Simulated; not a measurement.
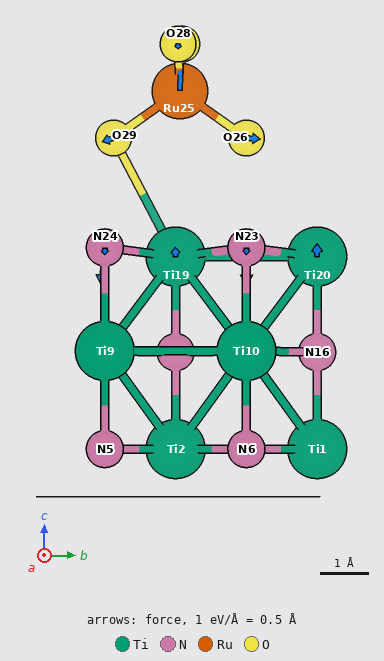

Starting geometry of a slab of composition Ti$_{12}$RuN$_{12}$O$_{4}$ (cut from the Fm-3m phase) with the computed forces as blue arrows. The picture is a ball-and-stick view of the cell of the calculation, outlined in the plane, without the vacuum (origin shifted), seen along the a axis.

Case: 1 RuO4 a cell, flat, over a top N site. The slab is the (1 0 0) face of TiN with RuO4 on it. 8 atoms are held fixed.

These are results of an electronic-structure code, DFT PBE+D3(BJ), scalar-relativistic, plane waves, PAW, not measurements. Set-up: plane-wave cutoff 420 eV; k-point mesh 3 × 3 × 1; occupations gaussian; smearing width 0.1 eV; no spin polarisation; dipole correction; atoms relaxed in a fixed cell; force threshold 0.04 eV/Å; at most 100 steps.

What follows when this structure is relaxed?

Answer. It isn't relaxed: the largest force vector, on the Ru atom, is 2.80 eV/Å. The final displacements have little in common with the starting forces (cosine between the two patterns 0.06). After 29 accepted moves (31 points after the start) the energy has fallen by 4.522 eV per cell of the calculation. The largest force component left free by the constraints goes from 2.8 to 0.021 eV/Å. The line search rejected the trial steps at points 25, 28 of the run, counted from 0. An O atom moves most: 2.21 Å at 8° to the normal (−c side). By element the largest moves are O 2.21 Å, Ru 1.19 Å, Ti 0.56 Å, N 0.11 Å. The lattice vectors keep their values. Some distances before and after: O–Ti 4.468 → 1.750 Å, O–Ti 3.260 → 1.750 Å, O–Ti 3.145 → 1.769 Å, N–Ti 2.007 → 2.588 Å. New near contacts form, among them: O–Ti (3.26 → 1.75 Å), O–Ti (4.47 → 1.75 Å). Bond angles that change, for instance: O–Ru–O 109.5° → 87.2°, O–Ru–O 109.5° → 128.5°, Ti–N–Ti 84.8° → 103.2°.

Limits of the set-up: the periodic images lie only 5.9 Å apart, so the values are limited by the cell's size.

The PBE+D3(BJ) relaxation behind this (29 atoms in its input) took 16 min of wall time on 8 threads of AMD EPYC (Zen 3), with a peak memory of 3 GiB. Launch command: `dft run input.yaml --threads 8 --pin off --max-ram 20480MiB --backend cpu --events-out ev --progress --plain --runs-dir out`. The host was shared, and the program was a development build.
